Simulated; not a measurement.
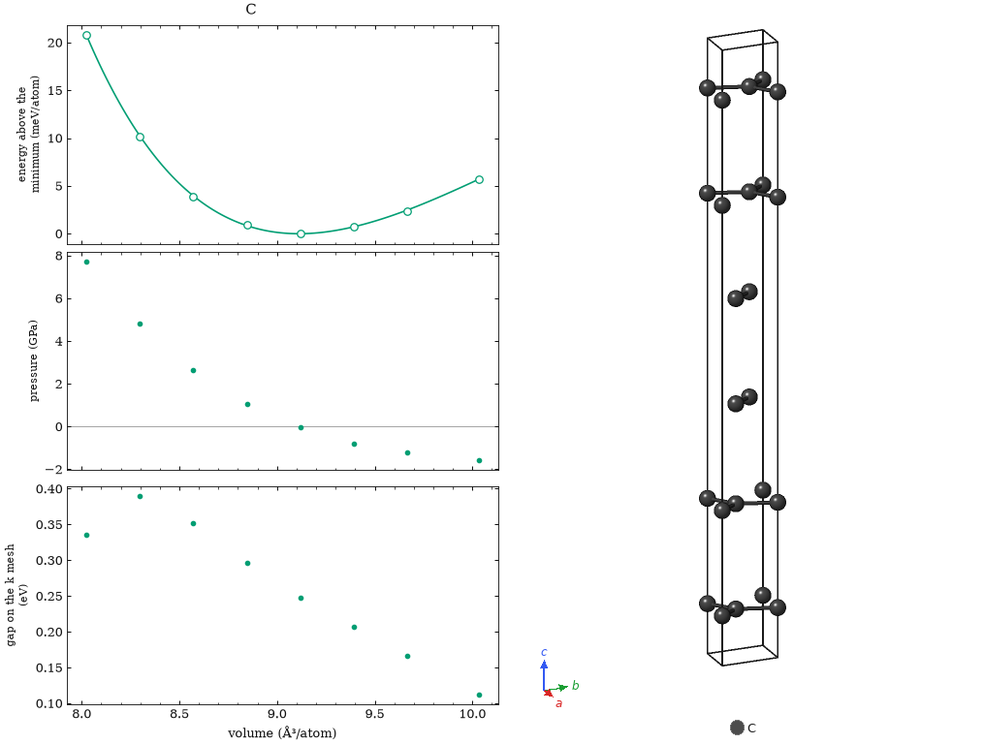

Plotted: energy above the minimum, pressure and gap on the k mesh against volume for C, space group R-3m (No. 166). The conventional cell is drawn beside the plot.

Cell as given: a = 7.077 Å, b = 7.077 Å, c = 7.077 Å, α = 20.06°, β = 20.06°, γ = 20.06°; 4 atoms.

Calculation: third-order Birch-Murnaghan fit to density functional energies at scaled volumes of the given relaxed cell, shape and atoms relaxed at each volume (as far as symmetry leaves them free); energies count from the fitted minimum; plane waves with PAW datasets, Γ-centred k mesh. Level: PBE with D3(BJ), no spin polarisation.

- wave cutoff: 420 eV
- k mesh: 18×18×18
- occupations: Gaussian
- smearing width: 0.01 eV

Give the values behind the plot as a table.

| volume (Å³/atom) | energy above the minimum (meV/atom) | pressure (GPa) | gap on the k mesh (eV) |
| --- | --- | --- | --- |
| 8.025 | 20.8 | 7.72 | 0.335 |
| 8.299 | 10.2 | 4.80 | 0.390 |
| 8.572 | 3.9 | 2.63 | 0.352 |
| 8.846 | 0.9 | 1.07 | 0.296 |
| 9.119 | 0.0 | −0.01 | 0.247 |
| 9.393 | 0.7 | −0.81 | 0.207 |
| 9.666 | 2.4 | −1.23 | 0.166 |
| 10.031 | 5.7 | −1.58 | 0.112 |

Keep in mind: a crossing between the sampled k points may be missed; pressure derivative unusual.

Wall-clock times with 4 atoms in the input, where recorded: PBE+D3(BJ) cell relaxation, 21 s; PBE+D3(BJ) fixed-volume relaxation (7 runs), 50 to 81 s each. They ran on one thread of Intel Xeon 6975P-C (Granite Rapids). The times give a sense of scale, and aren't a controlled comparison. The hosts were shared, and the program was a development build.
